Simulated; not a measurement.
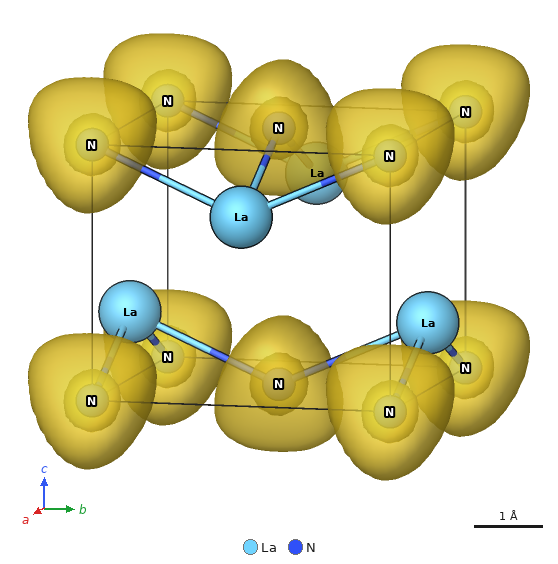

Figure 1: LaN. Isosurface of the ELF at 0.7 (yellow), seen slightly off an axis. Only the valence region is drawn (cores and ρ < 0.01 e/Å³ removed). Sticks mark near contacts.

Space group P4/nmm; a structure from a database of computed crystals, not necessarily the ambient phase; not relaxed (largest force 0.6 eV/Å); computed pressure about −6 GPa in this cell.

All numbers below come from Kohn-Sham DFT of a periodic cell, PBE, built-in PAW.

Core electrons are frozen (PAW), and the valence fields are smoothed inside the atomic spheres.

```cif
data_structure
_symmetry_space_group_name_H-M 'P 1'
_symmetry_Int_Tables_number 1
_cell_length_a 4.5459
_cell_length_b 4.5459
_cell_length_c 3.8298
_cell_angle_alpha 90.000
_cell_angle_beta 90.000
_cell_angle_gamma 90.000
_cell_volume 79.14
loop_
_atom_site_label
_atom_site_type_symbol
_atom_site_fract_x
_atom_site_fract_y
_atom_site_fract_z
_atom_site_occupancy
La1 La 0.00000 0.50000 0.73851 1
La2 La 0.50000 0.00000 0.26149 1
N1 N 0.00000 0.00000 0.00000 1
N2 N 0.50000 0.50000 0.00000 1
```

Q: Describe the localisation domains.

A: The surface consists of two regions wrapped around N (the valence shell of each), counted in one cell of 4 atoms. Any copies at cell faces, edges or corners count once.

Values along the shortest contacts:
La–N (2.48 Å): the ELF peaks at about 0.80 in the valence shell of N, 0.7 Å from its nucleus, and drops to about 0.25 between the two atoms; a largely ionic contact.

Q: Does the calculation make it a metal, or give it a gap?

A: It is gapped, with a Kohn–Sham gap of 1.5 eV on the k-point mesh (the band edges may lie off the mesh, which would make the gap smaller).

Cost: the PBE single point behind this (4 atoms in its input) took 3 s on 2 threads of Intel Xeon at 2.7 GHz, with a peak memory of 0.4 GiB. Command: `dft run input.yaml --threads 2 --pin off --max-ram 5120MiB --backend cpu --events-out ev --progress --plain --runs-dir out`. The host was shared, and the program was a development build.
